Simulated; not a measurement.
A periodic structure is given below.

```xyz
3
Lattice="4.1537 0.0000 0.0000 -2.0769 3.5972 0.0000 0.0000 0.0000 6.7248" Properties=species:S:1:pos:R:3 pbc="T T T"
Mg    0.0000    0.0000    0.0000
I     0.0000    2.3981    5.0949
I     2.0769    1.1991    1.6299
```

### Work out the structure from the coordinates.

The structure is one of MgI2. It belongs to space group P-3m1 (No. 164) and has a primitive hexagonal lattice. Among the common structure types it is cadmium iodide (CdI₂, 1T) type. Cell content 1 Mg, 2 I; Z = 1. Each Mg atom is coordinated by six I in an octahedral arrangement at 2.90 Å. Each I atom has three Mg in a trigonal pyramidal arrangement at 2.90 Å around it. The contacts within bonding distance build MgI2 layers parallel to (001).

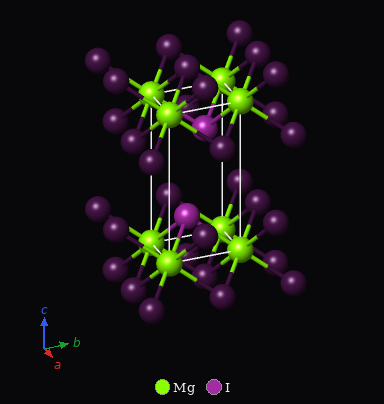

Drawn in the ball-and-stick manner and seen slightly off an axis. The lines enclose the conventional unit cell; boundary atoms appear with their images. Outside the box, the atoms bonded to those within are drawn, in fainter colours. Colours: magnesium green, iodine pink.

Its origin is a measured structure from the Crystallography Open Database. The cell was then strained or its atoms displaced on purpose. The program was used for an electronic-structure calculation on it.

Run time: the run behind this (3 atoms in its input) took 17 s of wall time on one thread of Arm Neoverse V2, with a peak memory of 0.32 GiB. Launch command: `dft run input.yaml --threads 1 --pin off --max-ram 4096MiB --backend cpu --events-out ev --progress --plain --runs-dir out`. The host was shared with other jobs. The program was a development build.
